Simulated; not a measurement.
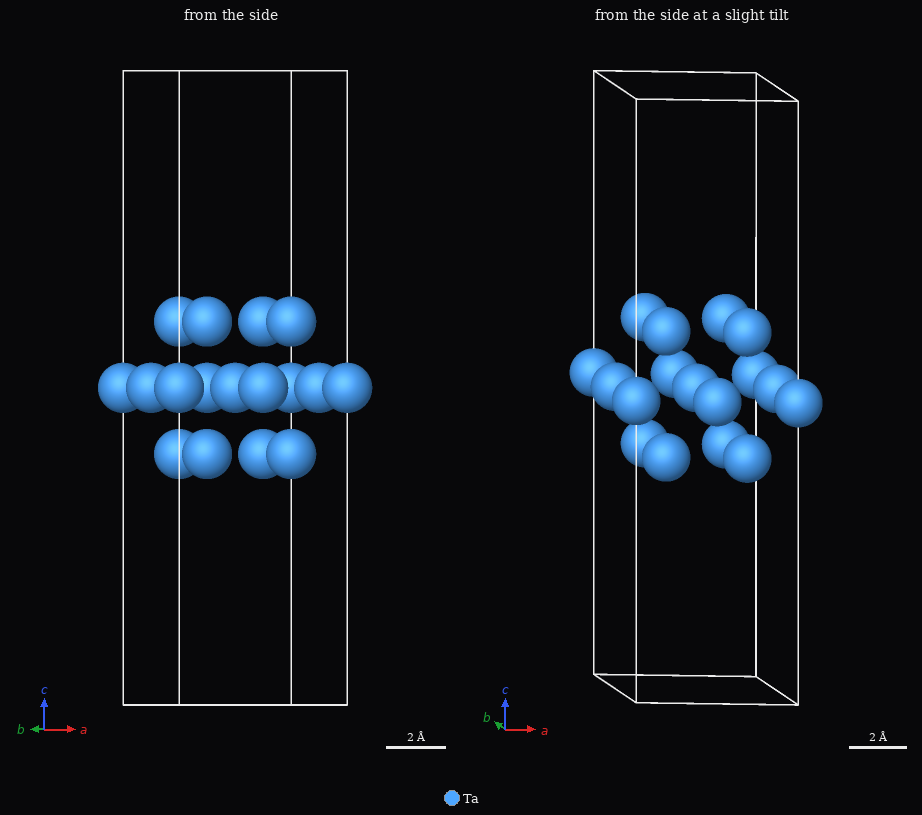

A spheres-only picture of a periodic slab, seen from the side and from the side at a slight tilt. The surface normal points up in side views; the box is the simulation cell.

The cell holds 12 Ta. The slab was cut from bulk Ta (Im-3m).

Question: How far apart are the outermost atoms along the normal?

Answer: About 4.5 Å from the lowest to the highest atom, with about 17 Å of vacuum to the next image.

Question: Give the sequence of planes from the top.

Answer: Three planes: Ta / Ta / Ta.

Question: Name the surface by its Miller indices.

Answer: (1 1 0).

Setup: DFT PBE, scalar-relativistic, plane waves, PAW; E_cut = 420 eV, 6×6×1 k-mesh, Gaussian smearing of 0.1 eV, no spin polarisation.

Question: Predict the work functions of both surfaces.

Answer: 4.77 eV on both faces.

It goes back to a structure based on an entry of the Crystallography Open Database, from which, or from its relaxed cell, a slab was cut. The atoms were relaxed in a fixed cell with DFT PBE, scalar-relativistic, plane waves, PAW, but for four held in place.

Time and hardware: a run of the PBE relaxation behind this (12 atoms in its input) took 60 s of wall time on 4 threads of Intel Xeon Platinum 8488C (Sapphire Rapids), with a peak memory of 1.8 GiB. The host was shared, and the program was a development build.
